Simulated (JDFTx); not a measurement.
```yaml
crystal:
  lattice:
    - [6.25711, 0.00000, 0.00000]
    - [0.00000, 6.25711, 0.00000]
    - [0.00000, 0.00000, 6.25711]
  atoms:
    - { symbol: Ba, position: [0.00000, 0.00000, 0.00000] }
    - { symbol: Ba, position: [0.50000, 0.50000, 0.00000] }
    - { symbol: Ba, position: [0.50000, 0.00000, 0.50000] }
    - { symbol: Ba, position: [0.00000, 0.50000, 0.50000] }
    - { symbol: S, position: [0.50000, 0.00000, 0.00000] }
    - { symbol: S, position: [0.00000, 0.50000, 0.00000] }
    - { symbol: S, position: [0.00000, 0.00000, 0.50000] }
    - { symbol: S, position: [0.50000, 0.50000, 0.50000] }
```

Space group Fm-3m; computed pressure about 4 GPa in this cell.

The calculation used Kohn-Sham DFT of a periodic cell, PBE, PseudoDojo-SR-PBE-0.5-standard in JDFTx 1.7.0 (patched build).

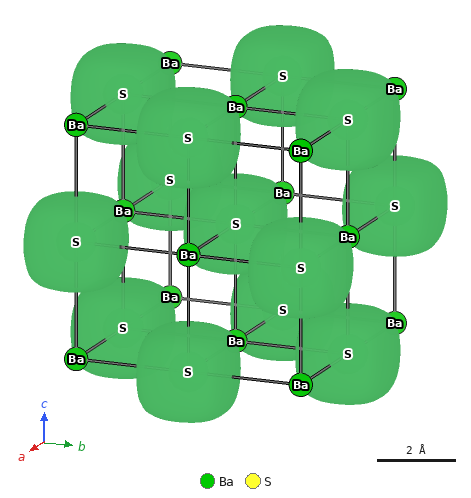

BaS. Isosurface of the electron localisation function at 0.65 (green), seen slightly off an axis. Core shells and regions of very low density are left out. Sticks mark near contacts.

In a pseudopotential calculation such maps are meaningful between the atoms, not at the nuclei.

**Describe the localisation domains.**

At this value the surface marks out four regions wrapped around S (the valence shell of each), counted in one cell of 8 atoms. Any copies at cell faces, edges or corners count once. Along the contacts the grid gives the following. Ba–S (3.13 Å): the ELF peaks at about 0.85 in the valence shell of S, 0.9 Å from its nucleus, and drops to about 0.15 between the two atoms; a largely ionic contact.

**Does the calculation make it a metal, or give it a gap?**

It is gapped, with a Kohn–Sham gap of 2.2 eV on the k-point mesh, an upper bound to the gap of this method.

Run time: the PBE equation of state behind this (2 atoms in its input) took 68 s on one thread of AMD EPYC 7R13 (Zen 3). Launch command: `jdftx -c 1 -i BaS.in -o BaS.out`. The host was shared with other jobs.
